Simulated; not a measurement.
**What a change does: single-point calculation on SnO2**

System: SnO2 (12 atoms in the cell).
Method of run A: DFT PBEsol, scalar-relativistic, plane waves, PAW, PAW set soft_1, no spin polarisation.

The structure derives from a Materials Project entry. Text and figures count atoms from 1; the logs count them from 0 in places.

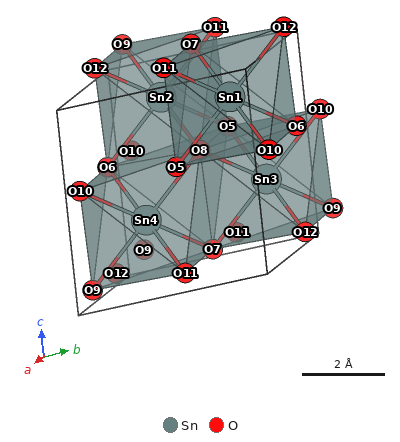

Figure 1. The input geometry (polyhedral view of the cell of the calculation, seen slightly off an axis; polyhedra are completed across the faces of the cell; atoms are numbered from 1 in the order of the input). An atom can appear more than once, as a periodic image.

The input, run A:
```yaml
crystal:
  lattice:
    - [3.2676351403, 1.8865700279, 4.77401494]
    - [-3.2676351403, 1.8865700279, 4.77401494]
    - [0.0, -3.7731400557, 4.7740149401]
  atoms:
    - { symbol: Sn, position: [0.8646807174, 0.8646807174, 0.8646807174] }
    - { symbol: Sn, position: [0.3648245829, 0.3648245829, 0.8648190111] }
    - { symbol: Sn, position: [0.3648245829, 0.8648190111, 0.3648245829] }
    - { symbol: Sn, position: [0.8648190111, 0.3648245829, 0.3648245829] }
    - { symbol: O, position: [0.1235003534, 0.6233501671, 0.6233501671] }
    - { symbol: O, position: [0.6233501671, 0.1235003534, 0.6233501671] }
    - { symbol: O, position: [0.6233501671, 0.6233501671, 0.1235003534] }
    - { symbol: O, position: [0.6062113146, 0.6062113146, 0.6062113146] }
    - { symbol: O, position: [0.1234715296, 0.1234715296, 0.1234715296] }
    - { symbol: O, position: [0.1060883083, 0.1060883083, 0.6062369573] }
    - { symbol: O, position: [0.1060883083, 0.6062369573, 0.1060883083] }
    - { symbol: O, position: [0.6062369573, 0.1060883083, 0.1060883083] }
basis:
  ecutwfc: 520.0
kpoints:
  mp_grid: { grid: [6, 6, 6] }
hamiltonian:
  xc: pbesol
  pseudopotentials: { kind: paw, paw: { folder: soft_1 } }
scf:
  occupations: { method: gaussian, width: 0.05 }
output:
  forces: true
  stress: true
  eigenvalues: true
```

Launched with:
```bash
dft run input.yaml --threads 2 --pin off --max-ram 4096MiB --backend cpu --events-out ev --progress --plain --runs-dir out
```

Hardware: 2 threads of Arm Neoverse N1, 98 GiB of memory available, shared host.

Output, shortened to warnings, some set-up lines, iterations and results (run A):
```
Warning: [file] the record states the generating functional pbe (its physics header spells it `PBE`), which answers neither for hamiltonian.xc's functional nor for the pbesol family's — results may be inconsistent (PPs are generated against a specific XC)
Warning: [file] the record states the generating functional pbe (its physics header spells it `PBE`), which answers neither for hamiltonian.xc's functional nor for the pbesol family's — results may be inconsistent (PPs are generated against a specific XC)
Basis set: ecut = 520 eV, 4757 PW (Γ), exchange–correlation on 96×96×96 points (8 copies of the dense FFT grid, shifted against one another)
Symmetry: 6 space group operations
k-points: 32 of 216 (time reversal used)
Initial density: superposition of atomic densities (chi_scale 0.1, normalization cell, long waves kept (reshape's long-wave potential 0.11 eV rms))
[...]
SCF iter   1: F=—  HF=-28284.701257 eV  |F-HF|=—  |Δ(HF+E_count)|=         —  Δρ=5.39e-2  dr2=3.56e0  ethr=3.10e-3  ⟨swp⟩=5.8  Hψ=8723  notcnv=0  defer=36
SCF iter   2: F=—  HF=-28284.000466 eV  |F-HF|=—  |Δ(HF+E_count)|=   7.01e-1  Δρ=2.82e-2  dr2=1.04e0  ethr=3.10e-3  ⟨swp⟩=3.0  Hψ=3660  notcnv=0  defer=189
SCF iter   3: F=—  HF=-28283.784999 eV  |F-HF|=—  |Δ(HF+E_count)|=   2.15e-1  Δρ=3.47e-3  dr2=2.66e-2  ethr=9.95e-4  ⟨swp⟩=2.8  Hψ=3273  notcnv=0  defer=61
SCF iter   4: F=—  HF=-28283.793744 eV  |F-HF|=—  |Δ(HF+E_count)|=   8.75e-3  Δρ=1.15e-3  dr2=2.02e-3  ethr=2.55e-5  ⟨swp⟩=2.0  Hψ=3641  notcnv=0  defer=61
SCF iter   5: F=—  HF=-28283.797337 eV  |F-HF|=—  |Δ(HF+E_count)|=   3.59e-3  Δρ=4.86e-4  dr2=3.78e-4  ethr=1.94e-6  ⟨swp⟩=2.0  Hψ=2879  notcnv=0  defer=61
SCF iter   6: F=—  HF=-28283.797391 eV  |F-HF|=—  |Δ(HF+E_count)|=   5.46e-5  Δρ=2.19e-4  dr2=7.56e-5  ethr=3.64e-7  ⟨swp⟩=2.0  Hψ=2777  notcnv=0  defer=61
SCF iter   7: F=—  HF=-28283.797336 eV  |F-HF|=—  |Δ(HF+E_count)|=   5.54e-5  Δρ=1.18e-4  dr2=2.08e-5  ethr=7.27e-8  ⟨swp⟩=2.0  Hψ=2777  notcnv=0  defer=61
SCF iter   8: F=—  HF=-28283.797345 eV  |F-HF|=—  |Δ(HF+E_count)|=   9.17e-6  Δρ=2.36e-5  dr2=9.67e-7  ethr=2.00e-8  ⟨swp⟩=2.0  Hψ=2748  notcnv=0  defer=61
SCF iter   9: F=—  HF=-28283.797348 eV  |F-HF|=—  |Δ(HF+E_count)|=   3.00e-6  Δρ=2.46e-5  dr2=9.64e-7  ethr=9.29e-10  ⟨swp⟩=2.1  Hψ=2885  notcnv=0  defer=61
SCF iter  10: F=-28283.797348 eV  HF=-28283.797348 eV  |F-HF|=1.35e-7  |Δ(HF+E_count)|=   6.50e-8  Δρ=6.71e-6  dr2=5.50e-8  ethr=9.62e-11  ⟨swp⟩=8.0  Hψ=8957  notcnv=0
SCF 1 converged in 10 iterations: F = -28283.797348 eV  dr2 = 5.50e-8
SCF converged after 10 iterations
Free energy (F): -28283.797348 eV
Harris-Foulkes:  -28283.797348 eV  (|F-HF|=1.35e-7)
Internal energy: -28283.797348 eV  (E = F + TS)
E sigma→0 (E₀):  -28283.797348 eV
Fermi energy:    6.648383 eV
--- Per-component energies (eV) ---
  E_band       = -550.310937
  E_kinetic    = 2002.788931
  E_local      = -8173.055807  (includes V_loc(G=0)·N_el)
  E_nonlocal   = 1006.446616
  E_hartree    = 3651.174469
  E_xc         = -1055.335698
  E_vxc        = -1036.589264  (∫ρ·V_xc dr)
  E_paw        = -18447.676624  (= ΣΔE_a)
  E_vpaw       = -1652.254134  (= ΣTr[D̂ρ^β])
  E_aug_tail   = 0.001931  (compensation charges beyond the density's cutoff)
  E_ewald      = -7269.562827
  E_core_change = 1.421661  (= ΣΔE_core)
  E_smearing   = -0.000000  (= −TS)
  E_closure    = -0.000000  (closes the sum)
  Σ components = -28283.797348   (vs F -28283.797348, Δ=0.00e0)
--- Forces (eV/Å), atoms counted from 1 ---
  atom   1  Sn     0.00000000     0.00000000     0.00394743
  atom   2  Sn    -0.00000000    -0.00038921    -0.00135122
  atom   3  Sn    -0.00033706     0.00019460    -0.00135122
  atom   4  Sn     0.00033706     0.00019460    -0.00135122
  atom   5  O     -0.00134241    -0.00077504     1.22288364
  atom   6  O      0.00134241    -0.00077504     1.22288364
  atom   7  O      0.00000000     0.00155008     1.22288364
  atom   8  O      0.00000000    -0.00000000    -1.22421842
  atom   9  O      0.00000000     0.00000000     1.22035383
  atom  10  O      0.00000000     0.00146418    -1.22156039
  atom  11  O      0.00126802    -0.00073209    -1.22156039
  atom  12  O     -0.00126802    -0.00073209    -1.22156039
  max |Σ_I F_I| component: 1.05e-6 eV/Å
--- Stress (GPa, compression-positive) ---
      -12.616520       0.000000       0.000000
        0.000000     -12.616520       0.000000
        0.000000       0.000000     -10.184326
  P = ⅓ Tr σ = -11.8058 GPa (-118.058 kbar)
```

For run B the input was changed thus:
```diff
-    - [3.2676351403, 1.8865700279, 4.77401494]
-    - [-3.2676351403, 1.8865700279, 4.77401494]
-    - [0.0, -3.7731400557, 4.7740149401]
+    - [3.0615520284, 1.7675878878, 5.0499280191]
+    - [-3.0615520284, 1.7675878878, 5.0499280191]
+    - [0.0, -3.5351757754, 5.0499280191]
```

What does this change do to the results?

With the same functional and potentials, run B lies 29.7 meV per atom higher. The gap on the mesh goes from 1.51 to 2.65 eV. The pressure goes from −11.81 to 4.73 GPa. The largest force goes from 1.224 to 1.003 eV/Å. The volume per atom goes from 14.71 to 13.66 Å³. The SCF takes 11 iterations against 10. The plane waves at Γ go from 4757 to 4447.

Output, shortened to warnings, some set-up lines, iterations and results (run B):
```
Warning: [file] the record states the generating functional pbe (its physics header spells it `PBE`), which answers neither for hamiltonian.xc's functional nor for the pbesol family's — results may be inconsistent (PPs are generated against a specific XC)
Warning: [file] the record states the generating functional pbe (its physics header spells it `PBE`), which answers neither for hamiltonian.xc's functional nor for the pbesol family's — results may be inconsistent (PPs are generated against a specific XC)
Basis set: ecut = 520 eV, 4447 PW (Γ), exchange–correlation on 96×96×96 points (8 copies of the dense FFT grid, shifted against one another)
Symmetry: 6 space group operations
k-points: 32 of 216 (time reversal used)
Initial density: superposition of atomic densities (chi_scale 0.1, normalization cell, long waves kept (reshape's long-wave potential 0.19 eV rms))
[...]
SCF iter   1: F=—  HF=-28284.557224 eV  |F-HF|=—  |Δ(HF+E_count)|=         —  Δρ=5.66e-2  dr2=4.17e0  ethr=3.10e-3  ⟨swp⟩=6.3  Hψ=8489  notcnv=0  defer=31
SCF iter   2: F=—  HF=-28283.694943 eV  |F-HF|=—  |Δ(HF+E_count)|=   8.62e-1  Δρ=2.95e-2  dr2=1.18e0  ethr=3.10e-3  ⟨swp⟩=3.2  Hψ=4251  notcnv=0  defer=176
SCF iter   3: F=—  HF=-28283.426806 eV  |F-HF|=—  |Δ(HF+E_count)|=   2.68e-1  Δρ=4.03e-3  dr2=3.34e-2  ethr=1.14e-3  ⟨swp⟩=2.6  Hψ=2898  notcnv=0  defer=48
SCF iter   4: F=—  HF=-28283.437243 eV  |F-HF|=—  |Δ(HF+E_count)|=   1.04e-2  Δρ=1.59e-3  dr2=2.70e-3  ethr=3.21e-5  ⟨swp⟩=2.0  Hψ=3744  notcnv=0  defer=48
SCF iter   5: F=—  HF=-28283.441145 eV  |F-HF|=—  |Δ(HF+E_count)|=   3.90e-3  Δρ=8.63e-4  dr2=9.73e-4  ethr=2.59e-6  ⟨swp⟩=2.1  Hψ=2859  notcnv=0  defer=48
SCF iter   6: F=—  HF=-28283.441220 eV  |F-HF|=—  |Δ(HF+E_count)|=   7.49e-5  Δρ=1.54e-4  dr2=4.90e-5  ethr=9.36e-7  ⟨swp⟩=2.0  Hψ=2780  notcnv=0  defer=48
SCF iter   7: F=—  HF=-28283.441197 eV  |F-HF|=—  |Δ(HF+E_count)|=   2.28e-5  Δρ=9.66e-5  dr2=1.32e-5  ethr=4.72e-8  ⟨swp⟩=2.4  Hψ=3850  notcnv=0  defer=48
SCF iter   8: F=—  HF=-28283.441202 eV  |F-HF|=—  |Δ(HF+E_count)|=   5.42e-6  Δρ=3.92e-5  dr2=2.17e-6  ethr=1.27e-8  ⟨swp⟩=2.0  Hψ=2831  notcnv=0  defer=48
SCF iter   9: F=—  HF=-28283.441204 eV  |F-HF|=—  |Δ(HF+E_count)|=   1.59e-6  Δρ=9.80e-6  dr2=1.48e-7  ethr=2.09e-9  ⟨swp⟩=2.2  Hψ=2993  notcnv=0  defer=48
SCF iter  10: F=—  HF=-28283.441204 eV  |F-HF|=—  |Δ(HF+E_count)|=   2.74e-7  Δρ=9.24e-6  dr2=1.21e-7  ethr=9.62e-11  ⟨swp⟩=10.3  Hψ=9188  notcnv=0
SCF iter  11: F=-28283.441204 eV  HF=-28283.441204 eV  |F-HF|=1.58e-9  |Δ(HF+E_count)|=   1.07e-8  Δρ=9.36e-7  dr2=8.06e-10  ethr=9.62e-11  ⟨swp⟩=5.0  Hψ=6927  notcnv=0
SCF 1 converged in 11 iterations: F = -28283.441204 eV  dr2 = 8.06e-10
SCF converged after 11 iterations
Free energy (F): -28283.441204 eV
Harris-Foulkes:  -28283.441204 eV  (|F-HF|=1.58e-9)
Internal energy: -28283.441204 eV  (E = F + TS)
E sigma→0 (E₀):  -28283.441204 eV
Fermi energy:    7.767364 eV
--- Per-component energies (eV) ---
  E_band       = -480.911236
  E_kinetic    = 2028.232933
  E_local      = -8600.484644  (includes V_loc(G=0)·N_el)
  E_nonlocal   = 1011.091006
  E_hartree    = 3892.548238
  E_xc         = -1063.464723
  E_vxc        = -1047.334168  (∫ρ·V_xc dr)
  E_paw        = -18452.223269  (= ΣΔE_a)
  E_vpaw       = -1657.513986  (= ΣTr[D̂ρ^β])
  E_aug_tail   = 0.001957  (compensation charges beyond the density's cutoff)
  E_ewald      = -7100.564364
  E_core_change = 1.421661  (= ΣΔE_core)
  E_smearing   = -0.000000  (= −TS)
  E_closure    = 0.000000  (closes the sum)
  Σ components = -28283.441204   (vs F -28283.441204, Δ=0.00e0)
--- Forces (eV/Å), atoms counted from 1 ---
  atom   1  Sn     0.00000000     0.00000000     0.00255497
  atom   2  Sn     0.00000000     0.00161331    -0.00089634
  atom   3  Sn     0.00139717    -0.00080666    -0.00089634
  atom   4  Sn    -0.00139717    -0.00080666    -0.00089634
  atom   5  O     -0.00011011    -0.00006357     1.00061590
  atom   6  O      0.00011011    -0.00006357     1.00061590
  atom   7  O      0.00000000     0.00012714     1.00061590
  atom   8  O     -0.00000000    -0.00000000    -1.00329607
  atom   9  O      0.00000000     0.00000000     0.99573275
  atom  10  O     -0.00000000     0.00005863    -0.99804948
  atom  11  O      0.00005078    -0.00002932    -0.99804948
  atom  12  O     -0.00005078    -0.00002932    -0.99804948
  max |Σ_I F_I| component: 1.89e-6 eV/Å
--- Stress (GPa, compression-positive) ---
       11.472237       0.000000      -0.000000
        0.000000      11.472237      -0.000000
       -0.000000      -0.000000      -8.747654
  P = ⅓ Tr σ = 4.7323 GPa (47.323 kbar)
```

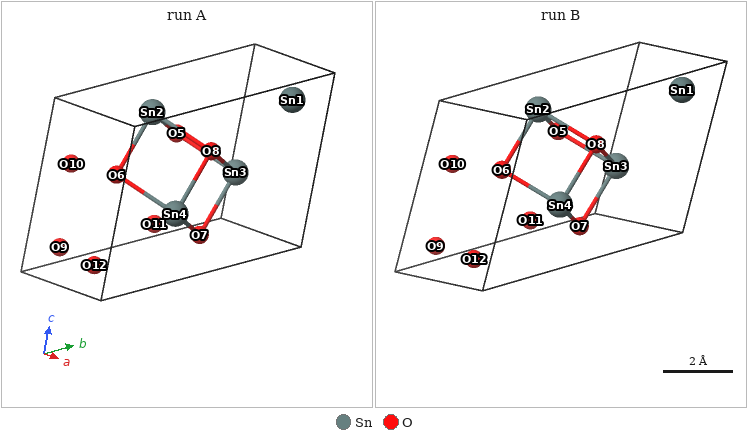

Figure 2. The two input geometries at one scale (ball-and-stick view of the cell of the calculation, seen slightly off an axis). No atom moves by more than 0.005 Å relative to the cell. The drawn cell changes as follows: a = b = c 6.085 → 6.164 Å (+1.3 %), α 65.0° → 59.6°, β 65.0° → 59.6°, γ 65.0° → 59.6°; the volume changes by −7.1 %. Among the contacts that change: Sn1–O10 2.169 → 2.099 Å.

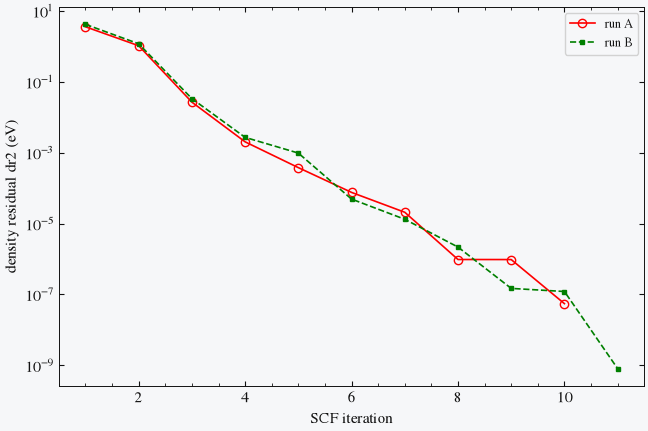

Figure 3. Convergence of the two runs: density residual dr2 against the SCF iteration. Run A takes 10 iterations in all, and run B takes 11.

The two runs side by side:

```tsv
quantity	run A	run B
outcome	converged	converged
free energy per atom (eV)	−2356.9831	−2356.9534
gap on the mesh (eV)	1.51	2.65
pressure (GPa)	−11.81	4.73
volume per atom (Å³)	14.71	13.66
largest force (eV/Å)	1.224	1.003
SCF iterations	10	11
irreducible k-points	32	32
plane waves at Γ	4757	4447
wall time (shared host)	41 s	45 s
```

For both runs: Warnings: the PAW datasets were made with another functional. For run A: The cell is under a tension of 11.8 GPa at this level, so it is not at its volume of zero pressure.
